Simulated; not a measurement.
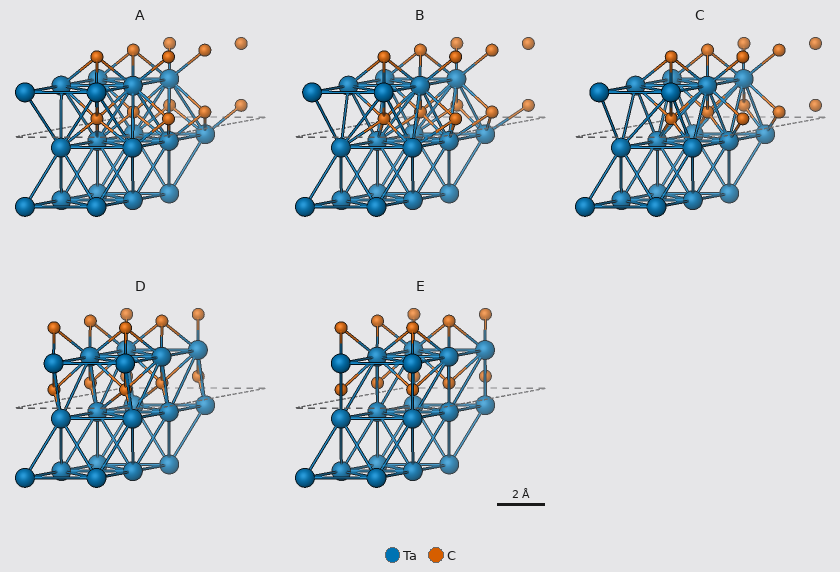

A scan of a crystal of Ta$_{4}$C$_{3}$ (R3m) along one coordinate. A ball-and-stick model of the layers on both sides of the dashed plane, seen from the side, nearly along that plane.

These are results of DFT PBEsol, scalar-relativistic, plane waves, PAW, not measurements. Set-up: plane-wave cutoff 420 eV; k-point mesh 14 × 14 × 4; occupations gaussian; smearing width 0.15 eV; no spin polarisation. Energies (free energies at the smearing named) are counted from the relaxed crystal.

Q: What is being scanned?

A: The crystal above a cut along the (0 0 −1) plane of the conventional cell (between a plane of Ta below and one of C above, 1.17 Å apart) is slid rigidly by fractions of an in-plane lattice vector 3.10 Å long (a generalised stacking fault). In the frames the slip is 0.00 (A), 0.10 (B), 0.20 (C), 0.40 (D), 0.50 (E). One cut stands in each cell, which starts 10.2 Å high; nothing is relaxed, and the dashed outline marks the cut. Their energies are 0 mJ/m², 916 mJ/m², 3912 mJ/m², 13634 mJ/m², 15769 mJ/m².

Run times: 6 of the runs behind this (PBEsol single point; inputs of 7 atoms) needed 16 to 36 s of wall time each (median 27 s), on 2 threads of Intel Xeon Platinum 8581C (Emerald Rapids). The hosts were shared, so the times are rough. The program was a development build.
